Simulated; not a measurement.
# Ti: single-point calculation

The run: single-point calculation of Ti (slab, 7 atoms in the cell). Method and program: DFT PBEsol, scalar-relativistic, plane waves, PAW, no spin polarisation.

The structure derives from an entry of the Crystallography Open Database. It belongs to a series of runs on one base structure; here: field: 0.1. Figures and captions count atoms from 1; the log counts them from 0 in places.

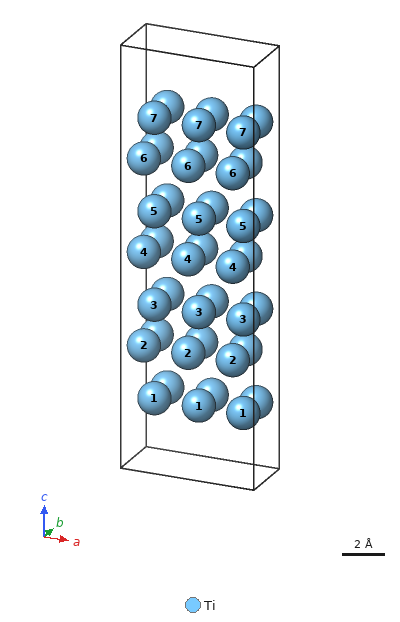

*The input geometry (spheres-only view of the 3 × 2 repeat of the cell, with the vacuum cut short, seen slightly off an axis; atoms are numbered from 1 in the order of the input).*

## Summary

| quantity | value |
| --- | --- |
| outcome | converged |
| electrons treated | 84 |
| free energy | −17315.2249 eV |
| Fermi energy | 5.836 eV |
| gap on the k-point mesh | none (metallic) |
| largest force (length of the vector) | 0.662 eV/Å |
| hardware | 1 thread of Arm Neoverse V1, 112 GiB of memory available, shared host |
| wall time | 54 s |
| peak memory | 0.44 GiB |

## The input
```yaml
crystal:
  lattice:
    - [2.9004352002, 0.0, 0.0]
    - [-1.4502176001, 2.5118505654, 0.0]
    - [0.0, 0.0, 28.7729713409]
  atoms:
    - { symbol: Ti, position: [0.6666666667, 0.3333333333, 0.260661296] }
    - { symbol: Ti, position: [0.3333333333, 0.6666666667, 0.340440864] }
    - { symbol: Ti, position: [0.6666666667, 0.3333333333, 0.420220432] }
    - { symbol: Ti, position: [0.3333333333, 0.6666666667, 0.5] }
    - { symbol: Ti, position: [0.6666666667, 0.3333333333, 0.579779568] }
    - { symbol: Ti, position: [0.3333333333, 0.6666666667, 0.659559136] }
    - { symbol: Ti, position: [0.6666666667, 0.3333333333, 0.739338704] }
basis:
  ecutwfc: 420
kpoints:
  mp_grid: { grid: [12, 12, 1] }
hamiltonian:
  xc: pbesol
scf:
  occupations: { method: gaussian, width: 0.1 }
  max_iter: 84
output:
  forces: true
  stress: true
  eigenvalues: true
efield:
  axis: 3
  dipole_correction: true
  ramp_width: 0.04
  amplitude: 0.1
```

Command:
```bash
dft run input.yaml --threads 1 --pin off --max-ram 2560MiB --backend cpu --events-out ev --progress --plain --runs-dir out
```

## Output
```
Engine: dft, aarch64-unknown-linux-gnu
Pseudopotentials: kind: paw
Pseudopotential: Ti, paw, valence charge 12, recommended cutoff 420 eV (normal), Ti.paw
Functional definition: PBEsol
  exchange = pbesol_x
  correlation = pbesol_c
Crystal: 7 atoms, lattice volume = 209.624 Å³
Basis set: ecut = 420 eV, 4081 PW (Γ), exchange–correlation on 40×40×400 points (8 copies of the dense FFT grid, shifted against one another)
Bands: 51, of which v1, the nominal top of the filled ones, is band 42 counted from 1 (41 counted from 0)
Symmetry: 6 space group operations
k-points: 19 of 144 (time reversal used)
Non-local potential: Ti, projectors of the file, l = 0: 3, l = 1: 2, l = 2: 3, l = 3: 1
PAW form: soft (Blöchl's): semilocal exchange-correlation on the pseudo side does not see the compensation charge
PAW frozen core: Ti, regenerated for the run's functional, and the local potential with it (the file was generated under x = pbe(κ = 0.804, μ = 0.2195149727645171), c = pbe(β = 0.06672455060314922))
PAW one-centre angular grid: Ti, 590 points (default); XC on 64 Gauss nodes
Initial density: superposition of atomic densities (neutral atoms: chi_scale 0, normalization atom, screened)
Initial wavefunctions: pseudopotential atomic-orbital guess
Functional: x = pbesol(κ = 0.804, μ = 0.12345679012345678), c = pbesol(β = 0.046)
SCF iter   1: F=—  HF=-17320.310767 eV  |F-HF|=—  |Δ(HF+E_count)|=         —  Δρ=6.33e-2  dr2=1.58e2  ethr=3.10e-3  p=0.070 e·Å  D=6.03e-2 V/Å  ΔV_dip=-1.73 eV  dr2_dipole=4.56e-4  V_vac-E_F(+/−)=8.96/7.99 eV  ⟨swp⟩=9.3  Hψ=4522  notcnv=0
efield: sawtooth ramp at fractional position 0.9800 (placed from the atoms, in the widest stretch of the axis that holds none; the zero of the levels goes with the place), width 0.0400; the density the first Hamiltonian is built on has a dipole p = 0.070 e·Å; the dipole correction subtracts the counter field D = 6.03e-2 V/Å, which shifts the + side's vacuum level by -1.73 eV against the − side's; the planar-averaged density in the ramp window peaks in size at 1.7e-6 e/Å³
preconditioner: auto → LDOS  [metal: Δε(μ)=0.014 eV  Ē_g=2.781 eV  σ=0.100 eV  W_gap=0.08  n_scr=20 (ndim 8)  ℏωp=13.6 eV  f_vac=0.380  D(μ)=9.76/eV (n_scr^D=104)  β→1.0]
SCF iter   2: F=—  HF=-17330.955666 eV  |F-HF|=—  |Δ(HF+E_count)|=    1.06e1  Δρ=1.28e-1  dr2=1.24e3  ethr=3.10e-3  p=0.074 e·Å  D=6.40e-2 V/Å  ΔV_dip=-1.84 eV  dr2_dipole=1.15e0  V_vac-E_F(+/−)=-1.43/-2.29 eV  ⟨swp⟩=12.5  Hψ=7093  notcnv=0  defer=36  recentre
SCF iter   3: F=—  HF=-17316.574734 eV  |F-HF|=—  |Δ(HF+E_count)|=    1.44e1  Δρ=4.03e-2  dr2=7.40e1  ethr=3.10e-3  p=0.074 e·Å  D=6.36e-2 V/Å  ΔV_dip=-1.83 eV  dr2_dipole=2.36e-3  V_vac-E_F(+/−)=7.25/6.40 eV  ⟨swp⟩=12.4  Hψ=6125  notcnv=0  defer=23
SCF iter   4: F=—  HF=-17315.653428 eV  |F-HF|=—  |Δ(HF+E_count)|=   9.21e-1  Δρ=1.21e-2  dr2=1.82e0  ethr=3.10e-3  p=0.136 e·Å  D=1.17e-1 V/Å  ΔV_dip=-3.38 eV  dr2_dipole=3.08e-2  V_vac-E_F(+/−)=10.63/11.28 eV  ⟨swp⟩=6.8  Hψ=2292  notcnv=0  defer=20
SCF iter   5: F=—  HF=-17315.344708 eV  |F-HF|=—  |Δ(HF+E_count)|=   3.09e-1  Δρ=9.09e-3  dr2=2.22e0  ethr=2.16e-3  p=0.106 e·Å  D=9.12e-2 V/Å  ΔV_dip=-2.62 eV  dr2_dipole=1.67e-2  V_vac-E_F(+/−)=7.97/7.87 eV  ⟨swp⟩=3.0  Hψ=1465  notcnv=0  defer=16
SCF iter   6: F=—  HF=-17315.232621 eV  |F-HF|=—  |Δ(HF+E_count)|=   1.12e-1  Δρ=5.41e-3  dr2=1.78e-1  ethr=2.16e-3  p=0.065 e·Å  D=5.58e-2 V/Å  ΔV_dip=-1.60 eV  dr2_dipole=2.85e-2  V_vac-E_F(+/−)=4.86/3.77 eV  ⟨swp⟩=2.0  Hψ=1187  notcnv=0  defer=16
SCF iter   7: F=—  HF=-17315.350955 eV  |F-HF|=—  |Δ(HF+E_count)|=   1.18e-1  Δρ=4.00e-3  dr2=3.56e-1  ethr=2.12e-4  p=0.033 e·Å  D=2.84e-2 V/Å  ΔV_dip=-0.82 eV  dr2_dipole=8.23e-2  V_vac-E_F(+/−)=2.16/0.29 eV  ⟨swp⟩=4.5  Hψ=1783  notcnv=0  defer=23
SCF iter   8: F=—  HF=-17315.225066 eV  |F-HF|=—  |Δ(HF+E_count)|=   1.26e-1  Δρ=1.18e-3  dr2=3.22e-2  ethr=2.12e-4  p=0.072 e·Å  D=6.24e-2 V/Å  ΔV_dip=-1.80 eV  dr2_dipole=1.69e-5  V_vac-E_F(+/−)=4.89/3.98 eV  ⟨swp⟩=2.8  Hψ=1333  notcnv=0  defer=19
SCF iter   9: F=—  HF=-17315.226568 eV  |F-HF|=—  |Δ(HF+E_count)|=   1.50e-3  Δρ=1.00e-3  dr2=1.97e-2  ethr=3.83e-5  p=0.080 e·Å  D=6.87e-2 V/Å  ΔV_dip=-1.98 eV  dr2_dipole=6.64e-4  V_vac-E_F(+/−)=5.45/4.72 eV  ⟨swp⟩=2.2  Hψ=1139  notcnv=0  defer=17
SCF iter  10: F=—  HF=-17315.225139 eV  |F-HF|=—  |Δ(HF+E_count)|=   1.43e-3  Δρ=1.87e-4  dr2=2.42e-3  ethr=2.34e-5  p=0.075 e·Å  D=6.45e-2 V/Å  ΔV_dip=-1.86 eV  dr2_dipole=3.08e-5  V_vac-E_F(+/−)=5.06/4.21 eV  ⟨swp⟩=2.1  Hψ=1110  notcnv=0  defer=17
SCF iter  11: F=—  HF=-17315.225053 eV  |F-HF|=—  |Δ(HF+E_count)|=   8.59e-5  Δρ=8.49e-5  dr2=2.36e-5  ethr=2.88e-6  p=0.074 e·Å  D=6.38e-2 V/Å  ΔV_dip=-1.84 eV  dr2_dipole=8.21e-9  V_vac-E_F(+/−)=5.01/4.15 eV  ⟨swp⟩=2.4  Hψ=1251  notcnv=0  defer=18
SCF iter  12: F=—  HF=-17315.224929 eV  |F-HF|=—  |Δ(HF+E_count)|=   1.24e-4  Δρ=3.03e-5  dr2=4.99e-6  ethr=2.81e-8  p=0.074 e·Å  D=6.38e-2 V/Å  ΔV_dip=-1.83 eV  dr2_dipole=1.67e-6  V_vac-E_F(+/−)=5.01/4.14 eV  ⟨swp⟩=3.4  Hψ=1800  notcnv=0  defer=16
SCF iter  13: F=—  HF=-17315.224931 eV  |F-HF|=—  |Δ(HF+E_count)|=   2.18e-6  Δρ=1.21e-5  dr2=7.51e-7  ethr=5.94e-9  p=0.074 e·Å  D=6.38e-2 V/Å  ΔV_dip=-1.84 eV  dr2_dipole=4.71e-9  V_vac-E_F(+/−)=5.01/4.14 eV  ⟨swp⟩=2.5  Hψ=1417  notcnv=0  defer=16
SCF iter  14: F=-17315.224931 eV  HF=-17315.224931 eV  |F-HF|=2.04e-8  |Δ(HF+E_count)|=   2.94e-7  Δρ=4.17e-6  dr2=8.15e-8  ethr=1.19e-10  p=0.074 e·Å  D=6.38e-2 V/Å  ΔV_dip=-1.84 eV  dr2_dipole=2.55e-8  V_vac-E_F(+/−)=5.01/4.14 eV  ⟨swp⟩=19.3  Hψ=6525  notcnv=0
SCF 1 converged in 14 iterations: F = -17315.224931 eV  dr2 = 8.15e-8
  greatest PAW one-centre occupation: 0.999 electrons in one spin orbital (limit 2), on the Ti atom at site 4 (counted from 0), in its partial waves of l = 0
```

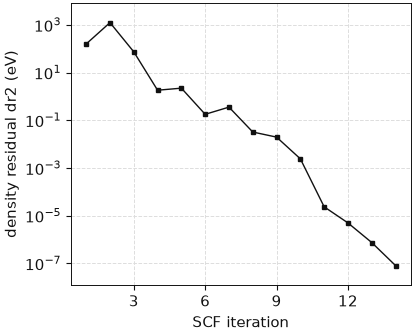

*Convergence of the self-consistent field: density residual dr2 against the SCF iteration.*

The residual falls unevenly and jumps up by a factor of two or more 2 times on the way down.

```
SCF converged after 14 iterations
Free energy (F): -17315.224931 eV
Harris-Foulkes:  -17315.224931 eV  (|F-HF|=2.04e-8)
Internal energy: -17315.169147 eV  (E = F + TS)
E sigma→0 (E₀):  -17315.197039 eV
Entropy (-TS):   -0.055785 eV (-7.969 meV/atom)
Fermi energy:    5.836343 eV
Dipole field:    D = 0.063634 V/Å  (p = 0.073717 e·Å, saw-weighted, corrected)
Work function:   not extracted (applied field tilts the vacuum); planar V_es + V_field profile in the machine report
Levels:          The Fermi level and band energies are counted from a zero that moves with the ramp; work functions are not
--- Per-component energies (eV) ---
  E_band       = -1723.183064
  E_kinetic    = 1907.068709
  E_local      = -88921.841533  (includes V_loc(G=0)·N_el)
  E_nonlocal   = 67.779404
  E_hartree    = 43633.658287
  E_xc         = -675.319298
  E_vxc        = -848.429966  (∫ρ·V_xc dr)
  E_paw        = -7158.360491  (= ΣΔE_a)
  E_vpaw       = -1195.097960  (= ΣTr[D̂ρ^β])
  E_aug_tail   = 0.000737  (compensation charges beyond the density's cutoff)
  E_efield     = -0.005026  (sawtooth field / dipole correction)
  E_vefield    = -0.002681  (∫n·V_field dr)
  E_ewald      = 33830.874375
  E_core_change = 0.975690  (= ΣΔE_core)
  E_smearing   = -0.055785  (= −TS)
  E_closure    = 0.000000  (closes the sum)
  Σ components = -17315.224931   (vs F -17315.224931, Δ=0.00e0)
--- Forces (eV/Å), atoms counted from 1 ---
  atom   1  Ti     0.00000000     0.00000000     0.55726725
  atom   2  Ti     0.00000000    -0.00000000    -0.65811148
  atom   3  Ti     0.00000000     0.00000000     0.09561466
  atom   4  Ti     0.00000000    -0.00000000    -0.00059078
  atom   5  Ti     0.00000000     0.00000000    -0.09736541
  atom   6  Ti     0.00000000    -0.00000000     0.66157571
  atom   7  Ti     0.00000000     0.00000000    -0.55830414
  max |Σ_I F_I| component: 8.58e-5 eV/Å
--- Stress (GPa, compression-positive) ---
       -1.357961       0.000000      -0.000000
        0.000000      -1.357961      -0.000000
       -0.000000       0.000000      -1.579597
  P = ⅓ Tr σ = -1.4318 GPa (-14.318 kbar)
--- Band table (eV; the first three rows and the last of 19) ---
  k-point 0: bands = ["-50.7974", "-50.7964", "-50.6715", "-50.6096", "-50.5781", "-50.5237", "-50.5112", "-27.4223", "-27.3747", "-27.2938", "-27.1107", "-26.9285", "-26.8274", "-26.8274", "-26.8270", "-26.8270", "-26.7370", "-26.7017", "-26.7017", "-26.6544", "-26.6544", "-26.6466", "-26.6349", "-26.6349", "-26.5950", "-26.5950", "-26.5864", "-26.5864", "-0.2824", "0.1629", "0.7878", "1.5365", "2.2573", "2.7916", "3.0132", "5.6823", "5.7375", "5.9832", "6.1200", "6.3228", "6.4873", "6.4873", "6.4886", "6.5114", "6.5114", "6.5993", "6.5993", "6.6085", "6.6165", "6.6165", "6.7021"]
  k-point 1: bands = ["-50.7914", "-50.7904", "-50.6639", "-50.6029", "-50.5727", "-50.5194", "-50.5076", "-27.4069", "-27.3638", "-27.2875", "-27.1118", "-26.9420", "-26.8664", "-26.8579", "-26.8362", "-26.8358", "-26.7520", "-26.7338", "-26.7128", "-26.6877", "-26.6643", "-26.6558", "-26.6550", "-26.6430", "-26.6195", "-26.6180", "-26.6013", "-26.5917", "-0.0831", "0.3561", "0.9736", "1.7161", "2.4354", "2.9673", "3.1788", "5.6068", "5.6933", "5.7949", "5.9870", "6.1475", "6.2346", "6.2959", "6.3471", "6.4005", "6.4800", "6.5997", "6.6019", "6.6227", "6.6986", "6.7194", "6.7499"]
  k-point 2: bands = ["-50.7747", "-50.7737", "-50.6429", "-50.5844", "-50.5577", "-50.5079", "-50.4978", "-27.3640", "-27.3346", "-27.2718", "-27.1222", "-27.0035", "-26.9659", "-26.9270", "-26.8601", "-26.8597", "-26.8317", "-26.8067", "-26.7705", "-26.7423", "-26.7180", "-26.7053", "-26.6907", "-26.6749", "-26.6650", "-26.6518", "-26.6188", "-26.6068", "0.4860", "0.9031", "1.4911", "2.2054", "2.9125", "3.4348", "3.6101", "5.2706", "5.2780", "5.5656", "5.6027", "5.7409", "5.8321", "5.9887", "6.0551", "6.1647", "6.3293", "6.5805", "6.6073", "6.8167", "6.8669", "6.8694", "6.8901"]
  k-point 18: bands = ["-50.6946", "-50.6935", "-50.5311", "-50.4839", "-50.4837", "-50.4635", "-50.4626", "-27.2468", "-27.2392", "-27.2390", "-27.2255", "-27.2112", "-27.2105", "-27.1737", "-27.1623", "-27.1275", "-27.0576", "-27.0507", "-27.0246", "-26.9939", "-26.9573", "-26.9197", "-26.8944", "-26.8904", "-26.8131", "-26.7761", "-26.7485", "-26.7382", "4.0968", "4.2751", "4.4432", "4.4591", "4.4713", "4.5199", "4.5479", "4.5603", "4.5655", "4.6056", "4.6508", "5.1090", "5.1277", "5.6568", "5.7548", "5.7833", "5.9345", "5.9477", "5.9508", "5.9792", "6.1156", "6.1376", "7.3912"]
```

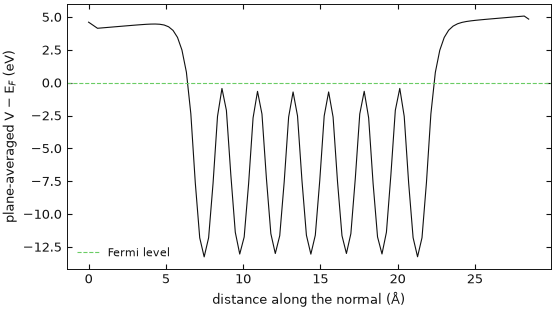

*Plane average of the electrostatic potential energy of an electron across the cell, from the Fermi level.*

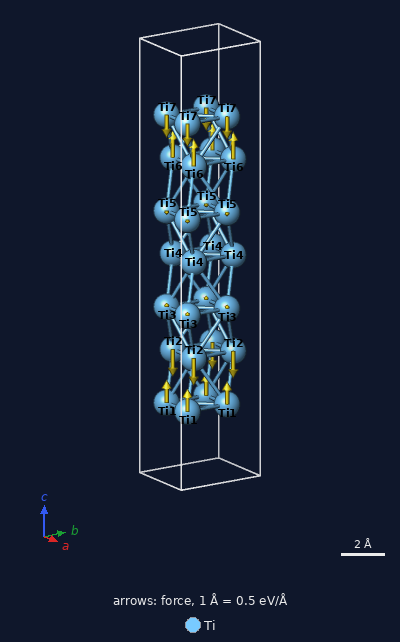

*Forces on the atoms as yellow arrows (ball-and-stick view of the 2 × 2 repeat of the cell, with the vacuum cut short, seen slightly off an axis; atoms are numbered from 1 in the order of the input).*

The largest act on Ti2, Ti6 (0.66 eV/Å); Ti1, Ti7 (0.56 eV/Å). The geometry is not a stationary point of this energy.
